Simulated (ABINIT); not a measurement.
Geometry relaxation, with input and output: TaCuN2 (part 2 of 2)

The same run, continued: TaCuN2 (R-3m, 4 atoms in the cell); Kohn-Sham DFT of a periodic cell, LDA, PseudoDojo NC SR LDA v0.4.1 standard (ABINIT 10.8.3); cutoff 1251.72 eV, 8×8×8 k-mesh, fermi-dirac of 0.05 eV. The structure derives from an entry of the Crystallography Open Database. The run did not end well.

Geometry of the input (Å; fractional positions):
```
1.5680  0.9053  5.8127
-1.5680  0.9053  5.8127
0.0000  -1.8106  5.8127
Ta 0.5000  0.5000  0.5000
Cu 0.0000  0.0000  0.0000
N  0.8810  0.8810  0.8810
N  0.1190  0.1190  0.1190
```

## The program's output, continued
```
     iter   Etot(hartree)      deltaE(h)  residm     vres2
 ETOT  1  -274.22234030994    -2.742E+02 1.004E+01 2.787E+04
 ETOT  2  -273.38252103221     8.398E-01 2.708E-02 9.802E+04
 ETOT  3  -275.20996645134    -1.827E+00 1.550E-02 1.120E+04
 ETOT  4  -275.36725669163    -1.573E-01 8.072E-03 2.821E+03
 ETOT  5  -275.42124025650    -5.398E-02 3.829E-03 2.750E+01
 ETOT  6  -275.42147201103    -2.318E-04 2.350E-03 2.557E+01
 ETOT  7  -275.42212904123    -6.570E-04 1.814E-03 7.344E+00
 ETOT  8  -275.42221456859    -8.553E-05 1.161E-03 3.495E+00
 ETOT  9  -275.42229838494    -8.382E-05 7.329E-04 3.843E-03
 ETOT 10  -275.42229845724    -7.230E-08 4.173E-04 7.738E-04
 ETOT 11  -275.42229847864    -2.140E-08 2.576E-04 5.389E-06
 ETOT 12  -275.42229847901    -3.725E-10 1.814E-04 1.544E-06
 ETOT 13  -275.42229847907    -5.349E-11 8.425E-05 6.862E-09
 ETOT 14  -275.42229847907    -1.023E-12 1.252E-04 6.719E-09
 ETOT 15  -275.42229847906     8.868E-12 3.853E-05 1.907E-11
 ETOT 16  -275.42229847905     4.491E-12 8.518E-05 2.720E-12
 ETOT 17  -275.42229847907    -1.876E-11 2.672E-05 1.076E-13

 At SCF step   17       vres2   =  1.08E-13 < tolvrs=  1.00E-12 =>converged.

 Cartesian components of stress tensor (hartree/bohr^3)
  sigma(1 1)=  5.89977240E-05  sigma(3 2)=  0.00000000E+00
  sigma(2 2)=  5.89977275E-05  sigma(3 1)=  0.00000000E+00
  sigma(3 3)=  3.78339230E-04  sigma(2 1)=  0.00000000E+00

--- !ResultsGS
iteration_state: {dtset: 1, itime: 2, icycle: 1, }
comment   : Summary of ground state results
lattice_vectors:
- [  3.0169321,   1.7418265,  10.9426989, ]
- [ -3.0169321,   1.7418265,  10.9426989, ]
- [  0.0000000,  -3.4836531,  10.9426989, ]
lattice_lengths: [  11.48384,   11.48384,   11.48384, ]
lattice_angles: [ 30.462,  30.462,  30.462, ] # degrees, (23, 13, 12)
lattice_volume:   3.4502148E+02
convergence: {deltae: -1.876E-11, res2:  1.076E-13, residm:  2.672E-05, diffor: null, }
etotal    :  -2.75422298E+02
entropy   :   0.00000000E+00
fermie    :   3.00842446E-01
cartesian_stress_tensor: # hartree/bohr^3
- [  5.89977240E-05,   0.00000000E+00,   0.00000000E+00, ]
- [  0.00000000E+00,   5.89977275E-05,   0.00000000E+00, ]
- [  0.00000000E+00,   0.00000000E+00,   3.78339230E-04, ]
pressure_GPa:  -4.8676E+00
xred      :
- [  5.0000E-01,   5.0000E-01,   5.0000E-01, Ta]
- [  1.5806E-18,  -1.5806E-18,   4.0639E-35, Cu]
- [  8.8463E-01,   8.8463E-01,   8.8463E-01,  N]
- [  1.1537E-01,   1.1537E-01,   1.1537E-01,  N]
cartesian_forces: # hartree/bohr
- [  6.93889390E-18,  -6.93889390E-18,  -0.00000000E+00, ]
- [  6.93889390E-18,  -6.93889390E-18,  -0.00000000E+00, ]
- [ -6.61902376E-18,  -3.33898072E-17,   7.49334752E-02, ]
- [ -7.25876405E-18,   4.72675950E-17,  -7.49334752E-02, ]
force_length_stats: {min:   9.81307787E-18, max:   7.49334752E-02, mean:   3.74667376E-02, }
...

 Integrated electronic density in atomic spheres:
 ------------------------------------------------
 Atom  Sphere_radius  Integrated_density
    1        2.00000          9.18612495
    2        2.00000         17.29014737
    3        2.00000          5.32801327
    4        2.00000          5.32801327

---OUTPUT-----------------------------------------------------------------------

 Cartesian coordinates (xcart) [bohr]
 -1.09142466108087E-16  5.73260245583825E-17  1.64140484035806E+01
  9.53731041152815E-18 -1.66289081435889E-34 -1.52369084473715E-34
 -5.82316133680111E-18 -3.51165349580977E-16  2.90406717903752E+01
 -2.05225370130063E-17  1.04087479031004E-16  3.78742501678591E+00
 Reduced coordinates (xred)
  5.00000000000000E-01  5.00000000000000E-01  5.00000000000000E-01
  1.58063062407805E-18 -1.58063062407805E-18  4.06391324630973E-35
  8.84628553429887E-01  8.84628553429887E-01  8.84628553429887E-01
  1.15371446570114E-01  1.15371446570114E-01  1.15371446570114E-01
 Cartesian forces (fcart) [Ha/bohr]; max,rms= 7.49335E-02 3.05915E-02 (free atoms)
  6.93889390390723E-18 -6.93889390390723E-18 -0.00000000000000E+00
  6.93889390390723E-18 -6.93889390390723E-18 -0.00000000000000E+00
 -6.61902375918698E-18 -3.33898072061611E-17  7.49334751818777E-02
 -7.25876404862747E-18  4.72675950139756E-17 -7.49334751818777E-02
 Gradient of E wrt nuclear positions in reduced coordinates (gred)
 -8.84782194350847E-18  3.30205210242385E-17 -2.41726990807300E-17
 -8.84782194350847E-18  3.30205210242385E-17 -2.41726990807300E-17
 -8.19974459122562E-01 -8.19974459122562E-01 -8.19974459122562E-01
  8.19974459122562E-01  8.19974459122562E-01  8.19974459122562E-01
 Scale of Primitive Cell (acell) [bohr]
  1.14838364121800E+01  1.14838364121800E+01  1.14838364121072E+01
 Real space primitive translations (rprimd) [bohr]
  3.01693206061064E+00  1.74182653716024E+00  1.09426989357204E+01
 -3.01693206061064E+00  1.74182653716024E+00  1.09426989357204E+01
  0.00000000000000E+00 -3.48365307432047E+00  1.09426989357204E+01
 Unitary Cell Volume (ucvol) [Bohr^3]=  3.45021480341211E+02
 Angles (23,13,12)= [degrees]
  3.04619883789533E+01  3.04619883789533E+01  3.04619883810056E+01
 Lengths [Bohr]
  1.14838364121800E+01  1.14838364121800E+01  1.14838364121072E+01
 Stress tensor in cartesian coordinates (strten) [Ha/bohr^3]
  5.89977239951120E-05  0.00000000000000E+00  0.00000000000000E+00
  0.00000000000000E+00  5.89977275107199E-05  0.00000000000000E+00
  0.00000000000000E+00  0.00000000000000E+00  3.78339229620366E-04
 Total energy (etotal) [Ha]= -2.75422298479073E+02

 Difference of energy with previous step (new-old):
           Absolute (Ha)=-2.65848E-02
           Relative     =-9.65285E-05

--- Iteration: ( 3/50) Internal Cycle: (1/1)
--------------------------------------------------------------------------------

---SELF-CONSISTENT-FIELD CONVERGENCE--------------------------------------------

--- !BeginCycle
iteration_state: {dtset: 1, itime: 3, icycle: 1, }
solver: {iscf: 7, nstep: 80, nline: 4, wfoptalg: 0, }
tolerances: {tolvrs: 1.00E-12, }
...

     iter   Etot(hartree)      deltaE(h)  residm     vres2
 ETOT  1  -274.80263900508    -2.748E+02 3.765E-01 6.486E+04
 ETOT  2  -259.65144261026     1.515E+01 1.148E-01 9.854E+05
 ETOT  3  -274.91231684543    -1.526E+01 8.993E-02 3.314E+04
 ETOT  4  -275.23115181908    -3.188E-01 6.602E-02 2.049E+04
 ETOT  5  -275.26025732802    -2.911E-02 1.701E-02 1.692E+04
 ETOT  6  -275.26873638319    -8.479E-03 1.470E-03 1.605E+04
 ETOT  7  -275.38610055200    -1.174E-01 2.104E-03 4.997E+03
 ETOT  8  -275.43674062449    -5.064E-02 1.466E-02 3.966E+02
 ETOT  9  -275.44308499271    -6.344E-03 1.471E-03 2.745E+01
 ETOT 10  -275.44284431702     2.407E-04 1.090E-03 3.874E+01
 ETOT 11  -275.44331068179    -4.664E-04 6.169E-04 2.729E-02
 ETOT 12  -275.44330948547     1.196E-06 4.160E-04 1.439E-01
 ETOT 13  -275.44331142070    -1.935E-06 3.043E-04 3.171E-03
 ETOT 14  -275.44331145543    -3.472E-08 1.823E-04 9.715E-04
 ETOT 15  -275.44331147021    -1.478E-08 1.722E-04 1.916E-07
 ETOT 16  -275.44331147021    -2.728E-12 8.471E-05 2.153E-07
 ETOT 17  -275.44331147021    -9.663E-13 1.454E-04 1.366E-08
 ETOT 18  -275.44331147023    -1.751E-11 1.128E-04 3.167E-10
 ETOT 19  -275.44331147021     1.523E-11 1.937E-04 3.647E-12
 ETOT 20  -275.44331147022    -6.310E-12 1.457E-04 1.519E-12
 ETOT 21  -275.44331147023    -8.413E-12 2.461E-04 3.817E-16

 At SCF step   21       vres2   =  3.82E-16 < tolvrs=  1.00E-12 =>converged.

 Cartesian components of stress tensor (hartree/bohr^3)
  sigma(1 1)=  3.88128528E-04  sigma(3 2)=  0.00000000E+00
  sigma(2 2)=  3.88128532E-04  sigma(3 1)=  0.00000000E+00
  sigma(3 3)=  1.58511126E-04  sigma(2 1)=  0.00000000E+00

--- !ResultsGS
iteration_state: {dtset: 1, itime: 3, icycle: 1, }
comment   : Summary of ground state results
lattice_vectors:
- [  3.0300115,   1.7493780,  10.6731167, ]
- [ -3.0300115,   1.7493780,  10.6731167, ]
- [  0.0000000,  -3.4987559,  10.6731167, ]
lattice_lengths: [  11.23195,   11.23195,   11.23195, ]
lattice_angles: [ 31.301,  31.301,  31.301, ] # degrees, (23, 13, 12)
lattice_volume:   3.3944580E+02
convergence: {deltae: -8.413E-12, res2:  3.817E-16, residm:  2.461E-04, diffor: null, }
etotal    :  -2.75443311E+02
entropy   :   0.00000000E+00
fermie    :   3.11038461E-01
cartesian_stress_tensor: # hartree/bohr^3
- [  3.88128528E-04,   0.00000000E+00,   0.00000000E+00, ]
- [  0.00000000E+00,   3.88128532E-04,   0.00000000E+00, ]
- [  0.00000000E+00,   0.00000000E+00,   1.58511126E-04, ]
pressure_GPa:  -9.1673E+00
xred      :
- [  5.0000E-01,   5.0000E-01,   5.0000E-01, Ta]
- [  2.2799E-18,  -6.9233E-18,   4.7931E-18, Cu]
- [  8.9064E-01,   8.9064E-01,   8.9064E-01,  N]
- [  1.0936E-01,   1.0936E-01,   1.0936E-01,  N]
cartesian_forces: # hartree/bohr
- [ -0.00000000E+00,  -0.00000000E+00,  -0.00000000E+00, ]
- [ -0.00000000E+00,  -0.00000000E+00,  -0.00000000E+00, ]
- [ -1.81073177E-18,   1.21392215E-17,   2.02158501E-02, ]
- [  1.81073177E-18,  -1.21392215E-17,  -2.02158501E-02, ]
force_length_stats: {min:   0.00000000E+00, max:   2.02158501E-02, mean:   1.01079251E-02, }
...

 Integrated electronic density in atomic spheres:
 ------------------------------------------------
 Atom  Sphere_radius  Integrated_density
    1        2.00000          9.14045289
    2        2.00000         17.37663898
    3        2.00000          5.32237424
    4        2.00000          5.32237424

---OUTPUT-----------------------------------------------------------------------

 Cartesian coordinates (xcart) [bohr]
 -1.07690353003590E-16  5.56492687749867E-17  1.60096750075424E+01
  2.78859146789401E-17 -2.48929365163331E-17  1.59725698877346E-18
  1.43232806373041E-16 -3.88727343771477E-16  2.85178271199617E+01
 -1.70832350556134E-17  2.64068959202672E-16  3.50152289512324E+00
 Reduced coordinates (xred)
  5.00000000000000E-01  5.00000000000000E-01  5.00000000000000E-01
  2.27990385960542E-18 -6.92333328261278E-18  4.79308177272909E-18
  8.90643536065735E-01  8.90643536065735E-01  8.90643536065735E-01
  1.09356463934265E-01  1.09356463934265E-01  1.09356463934265E-01
 Cartesian forces (fcart) [Ha/bohr]; max,rms= 2.02159E-02 8.25309E-03 (free atoms)
 -0.00000000000000E+00 -0.00000000000000E+00 -0.00000000000000E+00
 -0.00000000000000E+00 -0.00000000000000E+00 -0.00000000000000E+00
 -1.81073176947815E-18  1.21392214985823E-17  2.02158501272295E-02
  1.81073176947815E-18 -1.21392214985823E-17 -2.02158501272295E-02
 Gradient of E wrt nuclear positions in reduced coordinates (gred)
  0.00000000000000E+00  0.00000000000000E+00 -0.00000000000000E+00
  0.00000000000000E+00  0.00000000000000E+00 -0.00000000000000E+00
 -2.15766127025420E-01 -2.15766127025420E-01 -2.15766127025420E-01
  2.15766127025420E-01  2.15766127025420E-01  2.15766127025420E-01
 Scale of Primitive Cell (acell) [bohr]
  1.12319505283503E+01  1.12319505283503E+01  1.12319505282751E+01
 Real space primitive translations (rprimd) [bohr]
  3.03001153268327E+00  1.74937797388153E+00  1.06731166716950E+01
 -3.03001153268327E+00  1.74937797388153E+00  1.06731166716950E+01
  0.00000000000000E+00 -3.49875594776306E+00  1.06731166716950E+01
 Unitary Cell Volume (ucvol) [Bohr^3]=  3.39445802647807E+02
 Angles (23,13,12)= [degrees]
  3.13008254317690E+01  3.13008254317690E+01  3.13008254338751E+01
 Lengths [Bohr]
  1.12319505283503E+01  1.12319505283503E+01  1.12319505282751E+01
 Stress tensor in cartesian coordinates (strten) [Ha/bohr^3]
  3.88128528155573E-04  0.00000000000000E+00  0.00000000000000E+00
  0.00000000000000E+00  3.88128531847842E-04  0.00000000000000E+00
  0.00000000000000E+00  0.00000000000000E+00  1.58511125636775E-04
 Total energy (etotal) [Ha]= -2.75443311470227E+02

 Difference of energy with previous step (new-old):
           Absolute (Ha)=-2.10130E-02
           Relative     =-7.62908E-05

--- Iteration: ( 4/50) Internal Cycle: (1/1)
--------------------------------------------------------------------------------

---SELF-CONSISTENT-FIELD CONVERGENCE--------------------------------------------

--- !BeginCycle
iteration_state: {dtset: 1, itime: 4, icycle: 1, }
solver: {iscf: 7, nstep: 80, nline: 4, wfoptalg: 0, }
tolerances: {tolvrs: 1.00E-12, }
...

     iter   Etot(hartree)      deltaE(h)  residm     vres2
 ETOT  1  -275.02907475782    -2.750E+02 2.980E+00 2.981E+04
 ETOT  2  -257.41615518527     1.761E+01 1.084E-01 1.127E+06
 ETOT  3  -275.18210849940    -1.777E+01 1.099E-01 1.961E+04
 ETOT  4  -275.30008236548    -1.180E-01 4.752E-02 1.393E+04
 ETOT  5  -275.31120228242    -1.112E-02 5.876E-03 1.214E+04
 ETOT  6  -275.36985796585    -5.866E-02 1.268E-03 6.559E+03
 ETOT  7  -275.42055182523    -5.069E-02 3.248E-03 2.214E+03
 ETOT  8  -275.39647385498     2.408E-02 9.617E-03 3.866E+03
```

## Trajectory as extended XYZ (Å, eV, eV/Å), 3 frames, from step=0 to step=2
```
4
Lattice="1.5680 0.9053 5.8127 -1.5680 0.9053 5.8127 0.0000 -1.8106 5.8127" Properties=species:S:1:pos:R:3:forces:R:3 step=0 energy=-7493.89913
Ta    0.0000    0.0000    8.7190    0.0000   0.0000   0.0000
Cu    0.0000    0.0000    0.0000    0.0000   0.0000   0.0000
N     0.0000    0.0000   15.3629    0.0000   0.0000   6.1486
N     0.0000    0.0000    2.0751    0.0000   0.0000  -6.1486
4
Lattice="1.5965 0.9217 5.7906 -1.5965 0.9217 5.7906 0.0000 -1.8435 5.7906" Properties=species:S:1:pos:R:3:forces:R:3 step=1 energy=-7494.62255
Ta    0.0000    0.0000    8.6859    0.0000   0.0000   0.0000
Cu    0.0000    0.0000    0.0000    0.0000   0.0000   0.0000
N     0.0000    0.0000   15.3677    0.0000   0.0000   3.8532
N     0.0000    0.0000    2.0042    0.0000   0.0000  -3.8532
4
Lattice="1.6034 0.9257 5.6480 -1.6034 0.9257 5.6480 0.0000 -1.8515 5.6480" Properties=species:S:1:pos:R:3:forces:R:3 step=2 energy=-7495.19434
Ta    0.0000    0.0000    8.4720    0.0000   0.0000   0.0000
Cu    0.0000    0.0000    0.0000    0.0000   0.0000   0.0000
N     0.0000    0.0000   15.0910    0.0000   0.0000   1.0395
N     0.0000    0.0000    1.8529    0.0000   0.0000  -1.0395
```

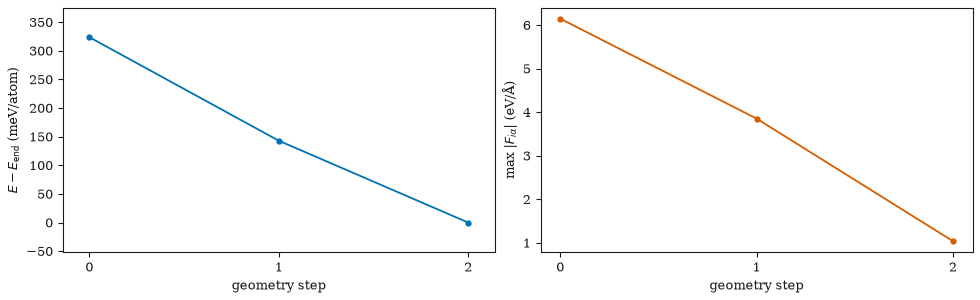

*Progress of the relaxation, step by step (steps are counted from 0).*

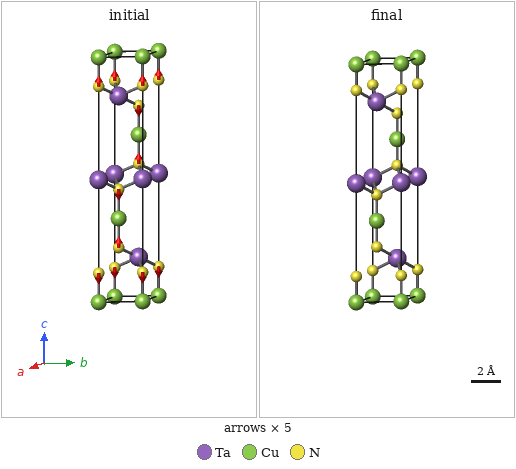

*Before (left) and after (right) the relaxation, at one scale (ball-and-stick view of the cell 3 times as large as that of the calculation, set on its symmetry axes, seen slightly off an axis). The red arrows give the displacements (without the part carried along by the change of the cell), magnified 5 times.*

The run was cut off at its time limit before it had confirmed the relaxation, so the last structure need not be the relaxed one. The largest moves relative to the cell, 0.16 Å, are those of N3 and N4. Ta and Cu stay in place. The drawn cell changes as follows: a = b 3.136 → 3.207 Å (+2.3 %), c 17.438 → 16.944 Å (−2.8 %); the volume changes by +1.6 %. Among the contacts that change: Cu2–N3 2.075 → 1.853 Å, Ta1–N3 1.992 → 2.091 Å. Among the angles that change: N3–Ta1–N3 103.8° → 100.2°, Ta1–N3–Ta1 103.8° → 100.2°, N3–Ta1–N4 76.2° → 79.8°. The space group stays R-3m (No. 166). The energy falls by 324 meV per atom in 2 geometry steps. Largest force component: 6.1 eV/Å at the start, 1 eV/Å at the end. (Atoms are counted from 1 in the order of the input.)

## What the run reported

- outcome: stopped at the time limit
- space group (tolerance 0.01 Å): R-3m (166)
- electrons treated: 42
- free energy: −7495.1943 eV
- gap on the k-point mesh: 0.67 eV
- pressure: −9.17 GPa
- final volume: 50.30 Å³
- largest force (length of the vector) at the end: 1.040 eV/Å
- final cell: a = 5.944 Å, b = 5.944 Å, c = 5.944 Å, α = 31.30°, β = 31.30°, γ = 31.30°

The run was cut off by its time limit, so the output is incomplete.

Hardware used: 4 MPI ranks of Arm Neoverse V2. The host was shared with other jobs.
